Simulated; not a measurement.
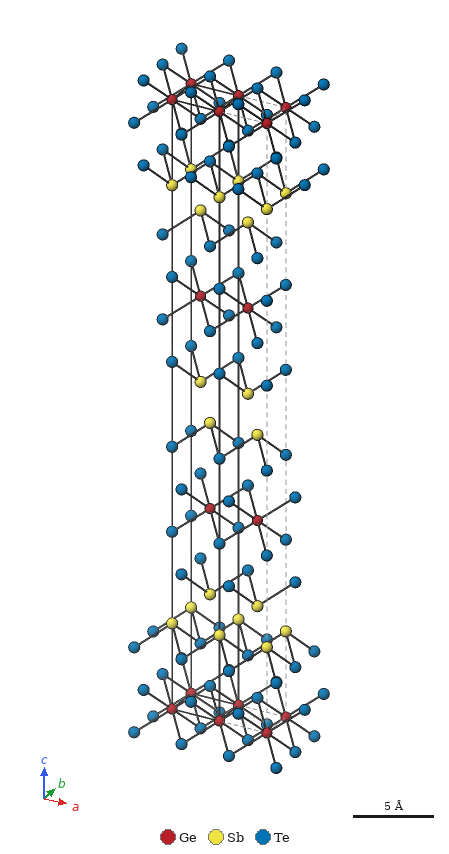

View slightly off an axis, drawn as a ball-and-stick model. 2×1×1 cells are drawn; the solid outline is the conventional unit cell. Some neighbours outside the box are added.

GeSb2Te4, space group R-3m (No. 166), a = 4.32 Å, b = 4.32 Å, c = 39.68 Å, α = 90.00°, β = 90.00°, γ = 120.00°.

Level of theory and settings: unnamed code, DFT PBE, scalar-relativistic, plane waves, PAW, a basis cut at 420 eV, k-points about 0.14 Å⁻¹ apart, Gaussian smearing of 0.1 eV, no spin polarisation.

What is the electronic character?

No gap: in this calculation bands cross the Fermi level.

State the hydrostatic pressure.

The computed pressure is 0.0 GPa, close to zero.

Its origin is a structure listed in the Materials Project. Earlier steps of the study may have refined or changed the cell and positions. It went into a calculation with the program.

The PBE single point behind this (7 atoms in its input) took 94 s (wall time) on 2 threads of Arm Neoverse V2, with a peak memory of 1.7 GiB. The host was shared with other jobs. The program was a development build.
